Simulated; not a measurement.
**Geometry relaxation, with input and output: GaP (part 3 of 3)**

The same run, continued: GaP (4 atoms in the cell); DFT PBEsol, scalar-relativistic, plane waves, PAW, spin-polarised; cutoff 420 eV, 1×1×15 k-mesh, Gaussian smearing of 0.05 eV, collinear spins. The structure derives from an entry of the Crystallography Open Database. It belongs to a series of runs on one base structure; here: ladder chain of atoms.

Geometry of the input (Å; fractional positions):
```
11.2000  0.0000  0.0000
0.0000  9.3000  0.0000
0.0000  0.0000  4.2389
Ga 0.4007  0.5000  0.0000
P  0.4007  0.5000  0.5000
P  0.5993  0.5000  0.0000
Ga 0.5993  0.5000  0.5000
```

```
basis re-selected at this cell: Δ(F+E_penalty+E_count) = -1.093e-3 eV, ΔP = +0.003 GPa vs the last step (what re-selecting the basis moved, of the pressure what is left beyond the Pulay correction that the steps carried, after the strain that the cell walked since its last selection, with what the two solves' SCF thresholds leave and, on support functions, any second-order correction that the steps lacked; it is no measure of the basis error at this ecutwfc). This SCF's stress stands 1.82e-3 GPa from its target on what of the cell is left free (relax.cell.stress_tol is 3.00e-2 GPa) and its largest allowed force component is 7.35e-3 eV/Å (relax.f_tol is 1.00e-2 eV/Å): within both
WARN: The output density's exchange-correlation potential varies sharply where the density is thin. Do not read a vacuum level from v_tot or v_xc, or from such a field of the output density. On a cell that repeats whose density bears no net charge and no dipole along the vacuum's axis use v_es (v_loc + v_h of the components); under efield.dipole_correction with no amplitude use v_es + v_field, which holds any external_charges[].barrier, or the levels of the report's work_function block, which leave it out; under a non-zero efield.amplitude the vacuum is tilted and has no level; on a cell that repeats and bears such a dipole with no correction it is tilted too, and efield.dipole_correction with no amplitude gives each side of its ramp a level where efield: is served; in a cell that repeats whose density bears a net charge (total_charge, or a fill off its count) it is curved and has none; of a slab under crystal.periodic whose density bears no net charge use v_es, which has a level on each side, short of where the two are joined; of another it falls or rises all the way out and has none; of a slab beside external_charges read slab_vacuum_level instead, which it has where they leave it neutral. The grid or the basis barely resolves most such structure, and the values can differ between equally converged runs; as a rule a tighter scf.convergence.dr2_threshold does not remove it. Where the density itself ripples (under the LDA too) a higher basis.ecutwfc lessens it. The files hold the spikes' plane waves up to the density's cutoff. Files: v_tot_of_output_density and the like, and their columns of v_z.tsv (output.write_potential); v_xc_of_output_density and the like, and their columns of v_comp_z.tsv (output.write_potential_components). Measured: with its Gaussian average of σ = 0.25 Å subtracted twice, the exchange-correlation potential is over 0.1 eV at 2726 of the grid points where the equally averaged density (valence and model cores) is under 1e-3 e/Å³, and 1.01 eV at the most among them, at an averaged density of 2.3e-5 e/Å³. The input density's (outcome.potential() and, of a run that writes arrays, v_tot and v_xc) is over 0.1 eV, so measured, at 2798 points of its own thin density, 1.03 eV at the most. See output.write_potential in the manual, Limitations
SCF converged after 12 iterations
Magnetization: 0.0000 μB (18.0000 up, 18.0000 down)
Absolute magnetization: 0.0000 μB (∫|ρ↑−ρ↓|, with the PAW one-centre terms)
Spin contamination: 0.0000 ħ² per cell (⟨S²⟩ above its minimum at these occupations)
Per-site moments (μB) at R_I (Å): [(2.2676050112548718e-10, 0.9456445380505857), (-1.917942081561473e-10, 0.9456445380505857), (-1.9179447122601058e-10, 0.9456445380505856), (2.2676034068081893e-10, 0.9456445380505856)]
Free energy (F): -8963.915026 eV
Harris-Foulkes:  -8963.915026 eV  (|F-HF|=3.46e-11)
Internal energy: -8963.915026 eV  (E = F + TS)
E sigma→0 (E₀):  -8963.915026 eV
Fermi energy:    -2.994510 eV
--- Per-component energies (eV) ---
  E_band       = -483.169940
  E_kinetic    = 367.858867
  E_local      = -10465.888011  (includes V_loc(G=0)·N_el)
  E_nonlocal   = 919.627885
  E_hartree    = 4881.648718
  E_xc         = -255.689881
  E_vxc        = -232.819891  (∫ρ·V_xc dr)
  E_paw        = -5005.805467  (= ΣΔE_a)
  E_vpaw       = -835.246183  (= ΣTr[D̂ρ^β])
  E_aug_tail   = -0.000229  (compensation charges beyond the density's cutoff)
  E_ewald      = 592.514944
  E_core_change = 1.818148  (= ΣΔE_core)
  E_smearing   = -0.000000  (= −TS)
  E_closure    = -0.000000  (closes the sum)
  Σ components = -8963.915026   (vs F -8963.915026, Δ=0.00e0)
--- Forces (eV/Å), atoms counted from 1 ---
  atom   1  Ga     0.00320900     0.00000000     0.00000000
  atom   2  P      0.00734962     0.00000000     0.00000000
  atom   3  P     -0.00734962     0.00000000     0.00000000
  atom   4  Ga    -0.00320900     0.00000000     0.00000000
  max |Σ_I F_I| component: 0.00e0 eV/Å
--- Stress (GPa, compression-positive) ---
       -0.011497       0.000000       0.000000
        0.000000       0.015008       0.000000
        0.000000       0.000000       0.001815
  P = ⅓ Tr σ = 0.0018 GPa (0.018 kbar)
--- Band table (eV; the first three rows and the last of 16) ---
  k-point 0 ↑: bands = ["-18.3216", "-18.2926", "-18.1120", "-18.0333", "-17.9693", "-17.9568", "-17.9365", "-17.9266", "-17.9077", "-17.8762", "-14.5662", "-12.3342", "-7.2185", "-6.9973", "-5.6575", "-5.3632", "-5.0171", "-3.4571", "-2.7422", "-2.5006", "1.0426", "1.3878", "1.6957"]
  k-point 1 ↑: bands = ["-18.3180", "-18.2870", "-18.1091", "-18.0336", "-17.9719", "-17.9565", "-17.9347", "-17.9260", "-17.9122", "-17.8764", "-14.5443", "-12.3311", "-7.6068", "-7.0151", "-5.3299", "-5.2253", "-5.1995", "-3.4376", "-2.7569", "-2.1837", "1.0774", "1.3385", "1.4308"]
  k-point 2 ↑: bands = ["-18.3076", "-18.2711", "-18.1006", "-18.0343", "-17.9786", "-17.9558", "-17.9306", "-17.9247", "-17.9244", "-17.8777", "-14.4782", "-12.3280", "-8.2629", "-7.1091", "-5.5993", "-5.2305", "-4.3633", "-3.3827", "-2.7701", "-1.4453", "0.8586", "1.1796", "1.1825"]
  k-point 7 ↓: bands = ["-18.2001", "-18.1868", "-18.0292", "-18.0273", "-18.0215", "-18.0195", "-17.9335", "-17.9212", "-17.9149", "-17.9147", "-13.4434", "-13.1269", "-9.4416", "-9.1497", "-5.0093", "-4.6457", "-3.9008", "-3.5741", "-0.8797", "-0.6423", "1.0079", "1.3194", "2.0317"]
--- Relaxed structure (7 steps of the walk, 7 accepted, 1 SCFs on fresh bases) ---
  F+E_penalty+E_count = -8963.91502619 eV   max|allowed force component| = 7.350e-3 eV/Å   (the final SCF, on the basis selected at the relaxed cell)
  cell:  # Å, volume = 457.6813 Å³
    - [11.2, 0.0, 0.0]
    - [0.0, 9.3, 0.0]
    - [0.0, 0.0, 4.394021353161778]
  atoms:
    - { symbol: Ga, position: [0.42491477253062526, 0.5, 0.0] }
    - { symbol: P, position: [0.3664636385961786, 0.5, 0.5] }
    - { symbol: P, position: [0.6335363614038213, 0.5, 0.0] }
    - { symbol: Ga, position: [0.5750852274693747, 0.5, 0.5] }
--- Löwdin populations: 4 sites ---
  site symbol       q [e]    m [muB]
     0     Ga     12.7124     0.0000
     1      P      5.1561    -0.0000
     2      P      5.1561    -0.0000
     3     Ga     12.7124     0.0000
  spilling = 0.007308 (of n_electrons = 36.000000)
```

File populations.tsv:
```
# site	symbol	l	j	q_up	q_dn
# orbitals = lowdin
# n_electrons = 36.000000
# spilling = 0.007308
0	Ga	0_4S	-	0.561602	0.561602
0	Ga	1_4P	-	0.802292	0.802292
0	Ga	2_3D	-	4.992303	4.992303
1	P	0_3S	-	0.723175	0.723175
1	P	1_3P	-	1.854860	1.854860
2	P	0_3S	-	0.723175	0.723175
2	P	1_3P	-	1.854860	1.854860
3	Ga	0_4S	-	0.561602	0.561602
3	Ga	1_4P	-	0.802292	0.802292
3	Ga	2_3D	-	4.992303	4.992303
```

Trajectory as extended XYZ (Å, eV, eV/Å), 8 frames, from step=1 to step=8:
```
4
Lattice="11.2000 0.0000 0.0000 0.0000 9.3000 0.0000 0.0000 0.0000 4.2389" Properties=species:S:1:pos:R:3:forces:R:3 step=1 energy=-8963.01889 pressure_GPa=2.68
Ga    4.4873    4.6500    0.0000   -0.9363   0.0000   0.0000
P     4.4873    4.6500    2.1194   -1.6655   0.0000   0.0000
P     6.7127    4.6500    0.0000    1.6655   0.0000   0.0000
Ga    6.7127    4.6500    2.1194    0.9363   0.0000   0.0000
4
Lattice="11.2000 0.0000 0.0000 0.0000 9.3000 0.0000 0.0000 0.0000 4.4062" Properties=species:S:1:pos:R:3:forces:R:3 step=2 energy=-8963.61045 pressure_GPa=0.75
Ga    4.4959    4.6500    0.0000    0.1195   0.0000   0.0000
P     4.4025    4.6500    2.2031   -0.6159   0.0000   0.0000
P     6.7975    4.6500    0.0000    0.6159   0.0000   0.0000
Ga    6.7041    4.6500    2.2031   -0.1195   0.0000   0.0000
4
Lattice="11.2000 0.0000 0.0000 0.0000 9.3000 0.0000 0.0000 0.0000 4.4964" Properties=species:S:1:pos:R:3:forces:R:3 step=3 energy=-8963.86525 pressure_GPa=-0.16
Ga    4.6511    4.6500    0.0000    0.3006   0.0000   0.0000
P     4.2173    4.6500    2.2482   -0.0400   0.0000   0.0000
P     6.9827    4.6500    0.0000    0.0400   0.0000   0.0000
Ga    6.5489    4.6500    2.2482   -0.3006   0.0000   0.0000
4
Lattice="11.2000 0.0000 0.0000 0.0000 9.3000 0.0000 0.0000 0.0000 4.4864" Properties=species:S:1:pos:R:3:forces:R:3 step=4 energy=-8963.87544 pressure_GPa=-0.45
Ga    4.7676    4.6500    0.0000   -0.0477   0.0000   0.0000
P     4.0921    4.6500    2.2432    0.2925   0.0000   0.0000
P     7.1079    4.6500    0.0000   -0.2925   0.0000   0.0000
Ga    6.4324    4.6500    2.2432    0.0477   0.0000   0.0000
4
Lattice="11.2000 0.0000 0.0000 0.0000 9.3000 0.0000 0.0000 0.0000 4.3290" Properties=species:S:1:pos:R:3:forces:R:3 step=5 energy=-8963.90413 pressure_GPa=0.24
Ga    4.7871    4.6500    0.0000   -0.1129   0.0000   0.0000
P     4.0796    4.6500    2.1645   -0.1404   0.0000   0.0000
P     7.1204    4.6500    0.0000    0.1404   0.0000   0.0000
Ga    6.4129    4.6500    2.1645    0.1129   0.0000   0.0000
4
Lattice="11.2000 0.0000 0.0000 0.0000 9.3000 0.0000 0.0000 0.0000 4.3929" Properties=species:S:1:pos:R:3:forces:R:3 step=6 energy=-8963.91380 pressure_GPa=-0.02
Ga    4.7608    4.6500    0.0000    0.0120   0.0000   0.0000
P     4.0998    4.6500    2.1964    0.0323   0.0000   0.0000
P     7.1002    4.6500    0.0000   -0.0323   0.0000   0.0000
Ga    6.4392    4.6500    2.1964   -0.0120   0.0000   0.0000
4
Lattice="11.2000 0.0000 0.0000 0.0000 9.3000 0.0000 0.0000 0.0000 4.3940" Properties=species:S:1:pos:R:3:forces:R:3 step=7 energy=-8963.91393 pressure_GPa=-0.00
Ga    4.7590    4.6500    0.0000    0.0033   0.0000   0.0000
P     4.1044    4.6500    2.1970    0.0071   0.0000   0.0000
P     7.0956    4.6500    0.0000   -0.0071   0.0000   0.0000
Ga    6.4410    4.6500    2.1970   -0.0033   0.0000   0.0000
4
Lattice="11.2000 0.0000 0.0000 0.0000 9.3000 0.0000 0.0000 0.0000 4.3940" Properties=species:S:1:pos:R:3:forces:R:3 step=8 energy=-8963.91503 pressure_GPa=0.00
Ga    4.7590    4.6500    0.0000    0.0032   0.0000   0.0000
P     4.1044    4.6500    2.1970    0.0073   0.0000   0.0000
P     7.0956    4.6500    0.0000   -0.0073   0.0000   0.0000
Ga    6.4410    4.6500    2.1970   -0.0032   0.0000   0.0000
```

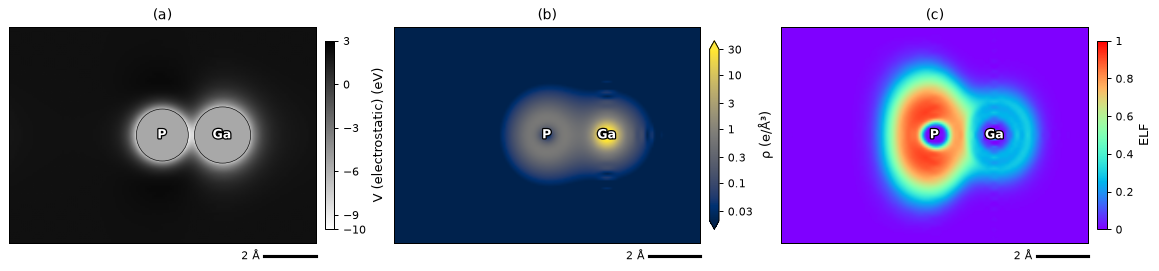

Fig. 1: (a) electrostatic potential energy of an electron; (b) valence electron density; (c) ELF on the (001) plane of the calculation cell, a cut from vacuum to vacuum. Grey discs, where drawn, cover atomic cores. The section cuts through P and Ga sites. Ga–P (2.34 Å): ρ at the midpoint is about 0.55 e/Å³; the ELF is about 0.65 at the midpoint. The density dies away to nearly zero in the vacuum. The fields are those of the smooth PAW valence density.

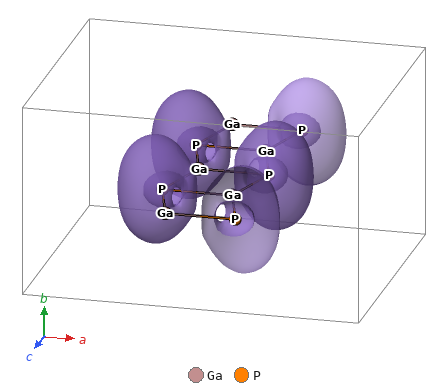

Fig. 2: Isosurface of the ELF at 0.7 (purple), seen from the side, at a tilt. Only the valence region is drawn (cores and ρ < 0.01 e/Å³ removed). Sticks mark near contacts. Counts are for one cell; the picture repeats the cell along the surface.  Values along some short contacts: Ga–P (2.29 Å): the ELF is about 0.60 at the midpoint. Ga–P (2.34 Å): the ELF is about 0.65 at the midpoint.

Key numbers:

```json
{"quantity": "outcome", "value": "converged"}
{"quantity": "electrons treated", "value": "36"}
{"quantity": "free energy", "value": "−8963.9150 eV"}
{"quantity": "Fermi energy", "value": "−2.995 eV"}
{"quantity": "gap on the k-point mesh", "value": "0.45 eV"}
{"quantity": "net moment of the cell", "value": "0.00 μB"}
{"quantity": "integrated absolute moment", "value": "0.00 μB"}
{"quantity": "final volume", "value": "457.68 Å³"}
{"quantity": "largest force (length of the vector) at the end", "value": "0.007 eV/Å"}
{"quantity": "wall time", "value": "25 s (CPU time 50 s)"}
{"quantity": "peak memory", "value": "0.81 GiB"}
```

The program warns: starting moments were lost or changed; the exchange-correlation potential is rough where the density is thin.

Hardware used: 2 threads of AMD EPYC 9R45 (Zen 5). The host was shared with other jobs. The program was a development build.
